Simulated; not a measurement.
# Si: a changed input and its effect

System: Si (Amm2, 8 atoms in the cell).
Method of the first run: DFT PBEsol, scalar-relativistic, plane waves, PAW, PAW set soft_1, no spin polarisation.

The structure derives from a Materials Project entry. Text and figures count atoms from 1; the logs count them from 0 in places.

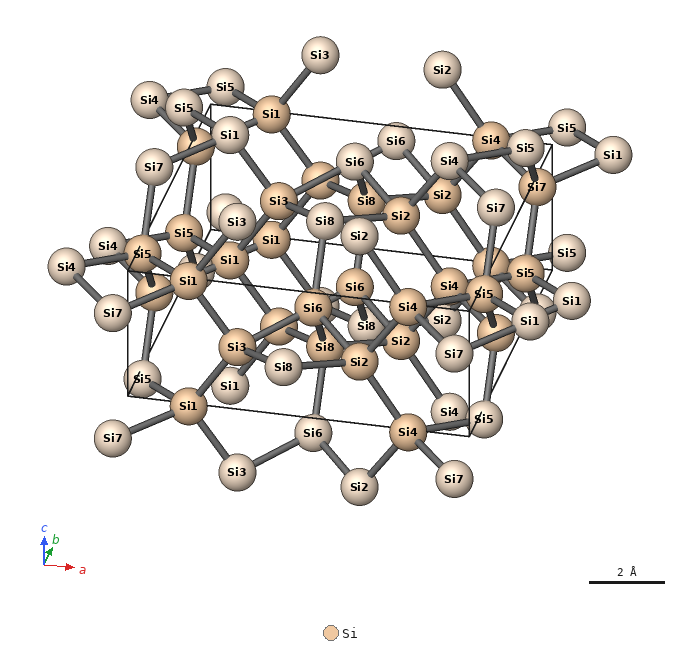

Figure 1. The input geometry (ball-and-stick view of the cell 2 times as large as that of the calculation, set on its symmetry axes, seen at an oblique angle; neighbours outside the cell are drawn fainter; atoms are numbered from 1 in the order of the input). An atom can appear more than once, as a periodic image. Near neighbours in the periodic cell (some may lie outside the picture): Si has 4 Si at 2.28 to 2.43 Å.

The input, the first run:
```yaml
crystal:
  lattice:
    - [0.0, 0.0, 3.8373624245]
    - [3.3221878745, -3.3221878745, -1.9186812122]
    - [6.644375749, 6.644375749, 0.0]
  atoms:
    - { symbol: Si, position: [-0.023960626, 0.0, 0.1787304307] }
    - { symbol: Si, position: [0.4944611971, 0.0, 0.6787304307] }
    - { symbol: Si, position: [0.4944611971, 0.0, 0.3212695693] }
    - { symbol: Si, position: [-0.023960626, 0.0, 0.8212695693] }
    - { symbol: Si, position: [0.7208360013, 0.6425391386, 0.0] }
    - { symbol: Si, position: [0.4512025662, 0.6425391386, 0.5] }
    - { symbol: Si, position: [0.0782968627, 0.3574608614, 0.0] }
    - { symbol: Si, position: [0.8086634276, 0.3574608614, 0.5] }
basis:
  ecutwfc: 420
kpoints:
  mp_grid: { grid: [10, 10, 4] }
hamiltonian:
  xc: pbesol
  pseudopotentials: { kind: paw, paw: { folder: soft_1 } }
scf:
  occupations: { method: gaussian, width: 0.03 }
output:
  forces: true
  stress: true
  eigenvalues: true
```

Command:
```bash
dft run input.yaml --threads 2 --pin off --max-ram 4096MiB --backend cpu --events-out ev --progress --plain --runs-dir out
```

Hardware: 2 threads of Arm Neoverse N1, 98 GiB of memory available, shared host.

Output, shortened to warnings, some set-up lines, iterations and results (the first run):
```
Warning: [file] the record states the generating functional pbe (its physics header spells it `PBE`), which answers neither for hamiltonian.xc's functional nor for the pbesol family's — results may be inconsistent (PPs are generated against a specific XC)
Basis set: ecut = 420 eV, 3315 PW (Γ), exchange–correlation on 54×72×128 points (8 copies of the dense FFT grid, shifted against one another)
Symmetry: 4 space group operations
k-points: 93 of 400 (time reversal used)
Initial density: superposition of atomic densities (chi_scale 0.1, normalization cell)
[...]
SCF iter   1: F=—  HF=-4971.440182 eV  |F-HF|=—  |Δ(HF+E_count)|=         —  Δρ=4.38e-2  dr2=3.32e0  ethr=3.10e-3  ⟨swp⟩=8.7  Hψ=14802  notcnv=0
SCF iter   2: F=—  HF=-4970.736693 eV  |F-HF|=—  |Δ(HF+E_count)|=   7.03e-1  Δρ=2.43e-2  dr2=1.07e0  ethr=3.10e-3  ⟨swp⟩=2.1  Hψ=3419  notcnv=0  defer=160
SCF iter   3: F=—  HF=-4970.427622 eV  |F-HF|=—  |Δ(HF+E_count)|=   3.09e-1  Δρ=2.38e-3  dr2=1.20e-2  ethr=3.10e-3  ⟨swp⟩=2.9  Hψ=3922  notcnv=0  defer=160
SCF iter   4: F=—  HF=-4970.432786 eV  |F-HF|=—  |Δ(HF+E_count)|=   5.16e-3  Δρ=5.73e-4  dr2=2.12e-3  ethr=3.75e-5  ⟨swp⟩=2.6  Hψ=3924  notcnv=0  defer=234
SCF iter   5: F=—  HF=-4970.433098 eV  |F-HF|=—  |Δ(HF+E_count)|=   3.13e-4  Δρ=1.85e-4  dr2=1.90e-4  ethr=6.63e-6  ⟨swp⟩=2.2  Hψ=2842  notcnv=0  defer=234
SCF iter   6: F=—  HF=-4970.433149 eV  |F-HF|=—  |Δ(HF+E_count)|=   5.10e-5  Δρ=7.09e-5  dr2=1.59e-5  ethr=5.93e-7  ⟨swp⟩=2.5  Hψ=3293  notcnv=0  defer=234
SCF iter   7: F=—  HF=-4970.433159 eV  |F-HF|=—  |Δ(HF+E_count)|=   9.68e-6  Δρ=1.63e-5  dr2=7.70e-7  ethr=4.97e-8  ⟨swp⟩=2.5  Hψ=3490  notcnv=0  defer=234
SCF iter   8: F=-4970.433160 eV  HF=-4970.433160 eV  |F-HF|=3.65e-9  |Δ(HF+E_count)|=   6.15e-7  Δρ=3.98e-6  dr2=6.10e-8  ethr=3.13e-10  ⟨swp⟩=13.2  Hψ=13969  notcnv=0
SCF 1 converged in 8 iterations: F = -4970.433160 eV  dr2 = 6.10e-8
SCF converged after 8 iterations
Free energy (F): -4970.433160 eV
Harris-Foulkes:  -4970.433160 eV  (|F-HF|=3.65e-9)
Internal energy: -4970.432776 eV  (E = F + TS)
E sigma→0 (E₀):  -4970.432968 eV
Entropy (-TS):   -0.000384 eV (-0.048 meV/atom)
Fermi energy:    5.769260 eV
--- Per-component energies (eV) ---
  E_band       = 19.673323
  E_kinetic    = 320.827189
  E_local      = -242.845679  (includes V_loc(G=0)·N_el)
  E_nonlocal   = 182.470793
  E_hartree    = 75.515258
  E_xc         = -445.329919
  E_vxc        = -379.746639  (∫ρ·V_xc dr)
  E_paw        = -3981.238873  (= ΣΔE_a)
  E_vpaw       = -12.062785  (= ΣTr[D̂ρ^β])
  E_aug_tail   = 0.000301  (compensation charges beyond the density's cutoff)
  E_ewald      = -880.084332
  E_core_change = 0.252486  (= ΣΔE_core)
  E_smearing   = -0.000384  (= −TS)
  E_closure    = 0.000000  (closes the sum)
  Σ components = -4970.433160   (vs F -4970.433160, Δ=0.00e0)
--- Forces (eV/Å), atoms counted from 1 ---
  atom   1  Si    -0.21319417    -0.21319417     0.19743421
  atom   2  Si    -0.39123186    -0.39123186     0.10383660
  atom   3  Si     0.39123186     0.39123186     0.10383660
  atom   4  Si     0.21319417     0.21319417     0.19743421
  atom   5  Si     0.11436089    -0.11436089     0.53792647
  atom   6  Si     0.33352266    -0.33352266    -0.83919927
  atom   7  Si    -0.11436089     0.11436089     0.53792647
  atom   8  Si    -0.33352266     0.33352266    -0.83919927
  max |Σ_I F_I| component: 3.99e-6 eV/Å
--- Stress (GPa, compression-positive) ---
       -1.392779       0.254678      -0.000000
        0.254678      -1.392779       0.000000
       -0.000000       0.000000      -1.131360
  P = ⅓ Tr σ = -1.3056 GPa (-13.056 kbar)
```

For the second run the input was changed thus:
```diff
-    - { symbol: Si, position: [-0.023960626, 0.0, 0.1787304307] }
-    - { symbol: Si, position: [0.4944611971, 0.0, 0.6787304307] }
-    - { symbol: Si, position: [0.4944611971, 0.0, 0.3212695693] }
-    - { symbol: Si, position: [-0.023960626, 0.0, 0.8212695693] }
-    - { symbol: Si, position: [0.7208360013, 0.6425391386, 0.0] }
-    - { symbol: Si, position: [0.4512025662, 0.6425391386, 0.5] }
-    - { symbol: Si, position: [0.0782968627, 0.3574608614, 0.0] }
-    - { symbol: Si, position: [0.8086634276, 0.3574608614, 0.5] }
+    - { symbol: Si, position: [-0.0645254047, 0.0, 0.1787304307] }
+    - { symbol: Si, position: [0.4465276891, 0.0, 0.6787304307] }
+    - { symbol: Si, position: [0.4465276891, 0.0, 0.3212695693] }
+    - { symbol: Si, position: [-0.0645254047, 0.0, 0.8212695693] }
+    - { symbol: Si, position: [0.8111584576, 0.6425391386, 0.0] }
+    - { symbol: Si, position: [0.4493783966, 0.6425391386, 0.5] }
+    - { symbol: Si, position: [0.168619319, 0.3574608614, 0.0] }
+    - { symbol: Si, position: [0.806839258, 0.3574608614, 0.5] }
-  ecutwfc: 420
+  ecutwfc: "29.4 Ry"
```

What does this change do to the results?

With the same functional and potentials, the second run lies 8.5 meV per atom higher (other lines of the input change too). The pressure goes from −1.31 to −1.91 GPa. The largest force goes from 0.963 to 1.294 eV/Å. The number of SCF iterations is the same. The plane waves at Γ go from 3315 to 3087.

Output, shortened to warnings, some set-up lines, iterations and results (the second run):
```
Warning: basis.ecutwfc = 400.00737781602356 eV is below the records' recommended 420 eV, and the density's cutoff is lower with it unless basis.ecutrho_ratio is high enough to keep the records' density cutoff: compare with a run at a higher cutoff
Warning: [file] the record states the generating functional pbe (its physics header spells it `PBE`), which answers neither for hamiltonian.xc's functional nor for the pbesol family's — results may be inconsistent (PPs are generated against a specific XC)
Basis set: ecut = 400.00737781602356 eV, 3087 PW (Γ), exchange–correlation on 54×72×128 points (8 copies of the dense FFT grid, shifted against one another)
Symmetry: 4 space group operations
k-points: 93 of 400 (time reversal used)
Initial density: superposition of atomic densities (chi_scale 0.1, normalization cell)
[...]
SCF iter   1: F=—  HF=-4971.310400 eV  |F-HF|=—  |Δ(HF+E_count)|=         —  Δρ=4.30e-2  dr2=3.17e0  ethr=3.10e-3  ⟨swp⟩=8.5  Hψ=14707  notcnv=0
SCF iter   2: F=—  HF=-4970.724057 eV  |F-HF|=—  |Δ(HF+E_count)|=   5.86e-1  Δρ=2.56e-2  dr2=1.24e0  ethr=3.10e-3  ⟨swp⟩=1.1  Hψ=2984  notcnv=0  defer=31
SCF iter   3: F=—  HF=-4970.356263 eV  |F-HF|=—  |Δ(HF+E_count)|=   3.68e-1  Δρ=3.23e-3  dr2=2.64e-2  ethr=3.10e-3  ⟨swp⟩=2.8  Hψ=3814  notcnv=0  defer=31
SCF iter   4: F=—  HF=-4970.363930 eV  |F-HF|=—  |Δ(HF+E_count)|=   7.67e-3  Δρ=7.38e-4  dr2=2.57e-3  ethr=8.26e-5  ⟨swp⟩=2.8  Hψ=3757  notcnv=0  defer=169
SCF iter   5: F=—  HF=-4970.364775 eV  |F-HF|=—  |Δ(HF+E_count)|=   8.45e-4  Δρ=2.11e-4  dr2=1.66e-4  ethr=8.04e-6  ⟨swp⟩=2.8  Hψ=3568  notcnv=0  defer=169
SCF iter   6: F=—  HF=-4970.364872 eV  |F-HF|=—  |Δ(HF+E_count)|=   9.69e-5  Δρ=5.76e-5  dr2=1.43e-5  ethr=5.18e-7  ⟨swp⟩=2.5  Hψ=3465  notcnv=0  defer=169
SCF iter   7: F=—  HF=-4970.364895 eV  |F-HF|=—  |Δ(HF+E_count)|=   2.26e-5  Δρ=1.26e-5  dr2=5.61e-7  ethr=4.46e-8  ⟨swp⟩=2.6  Hψ=3639  notcnv=0  defer=169
SCF iter   8: F=-4970.364895 eV  HF=-4970.364895 eV  |F-HF|=2.59e-8  |Δ(HF+E_count)|=   3.13e-7  Δρ=3.46e-6  dr2=3.64e-8  ethr=3.13e-10  ⟨swp⟩=12.3  Hψ=11672  notcnv=0
SCF 1 converged in 8 iterations: F = -4970.364895 eV  dr2 = 3.64e-8
SCF converged after 8 iterations
Free energy (F): -4970.364895 eV
Harris-Foulkes:  -4970.364895 eV  (|F-HF|=2.59e-8)
Internal energy: -4970.364746 eV  (E = F + TS)
E sigma→0 (E₀):  -4970.364821 eV
Entropy (-TS):   -0.000149 eV (-0.019 meV/atom)
Fermi energy:    5.818175 eV
--- Per-component energies (eV) ---
  E_band       = 20.246149
  E_kinetic    = 319.789863
  E_local      = -238.230912  (includes V_loc(G=0)·N_el)
  E_nonlocal   = 182.125423
  E_hartree    = 73.858338
  E_xc         = -444.974801
  E_vxc        = -379.280216  (∫ρ·V_xc dr)
  E_paw        = -3981.030899  (= ΣΔE_a)
  E_vpaw       = -11.874647  (= ΣTr[D̂ρ^β])
  E_aug_tail   = 0.000306  (compensation charges beyond the density's cutoff)
  E_ewald      = -882.154550
  E_core_change = 0.252486  (= ΣΔE_core)
  E_smearing   = -0.000149  (= −TS)
  E_closure    = 0.000000  (closes the sum)
  Σ components = -4970.364895   (vs F -4970.364895, Δ=0.00e0)
--- Forces (eV/Å), atoms counted from 1 ---
  atom   1  Si    -0.15163685    -0.15163685     0.52068134
  atom   2  Si    -0.52294361    -0.52294361     0.59936587
  atom   3  Si     0.52294361     0.52294361     0.59936587
  atom   4  Si     0.15163685     0.15163685     0.52068134
  atom   5  Si     0.05496779    -0.05496779    -0.07731245
  atom   6  Si     0.54171276    -0.54171276    -1.04273156
  atom   7  Si    -0.05496779     0.05496779    -0.07731245
  atom   8  Si    -0.54171276     0.54171276    -1.04273156
  max |Σ_I F_I| component: 6.40e-6 eV/Å
--- Stress (GPa, compression-positive) ---
       -2.105703       0.067881      -0.000000
        0.067881      -2.105703       0.000000
       -0.000000       0.000000      -1.505583
  P = ⅓ Tr σ = -1.9057 GPa (-19.057 kbar)
```

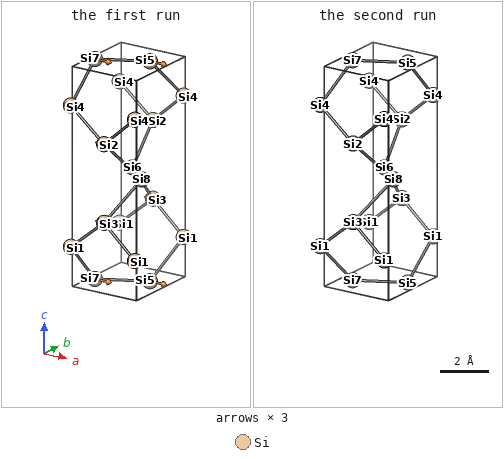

Figure 2. The two input geometries at one scale (ball-and-stick view of the cell of the calculation, seen slightly off an axis). The orange arrows on the first give the shifts of the atoms relative to the cell, with their mean removed, magnified 3 times. The largest moves, 0.35 Å, are those of Si5 and Si7. (The mean shift of all atoms is removed.) The cell stays as it was. Among the contacts that change: Si2–Si6 2.431 → 2.475 Å, Si1–Si3 2.398 → 2.375 Å, Si1–Si5 2.393 → 2.384 Å.

The two runs side by side:

| quantity | the first run | the second run |
| --- | --- | --- |
| outcome | converged | converged |
| free energy per atom (eV) | −621.3041 | −621.2956 |
| gap on the mesh (eV) | 0.00 | 0.00 |
| pressure (GPa) | −1.31 | −1.91 |
| largest force (eV/Å) | 0.963 | 1.294 |
| SCF iterations | 8 | 8 |
| irreducible k-points | 93 | 93 |
| plane waves at Γ | 3315 | 3087 |
| wall time (shared host) | 31 s | 29 s |

For the first run: Warnings: the PAW datasets were made with another functional. For the second run: These settings are looser than, or depart from, a standard set-up, so the numbers are not reference values for this system. Warnings: the cutoff is below the recommended one; the PAW datasets were made with another functional.
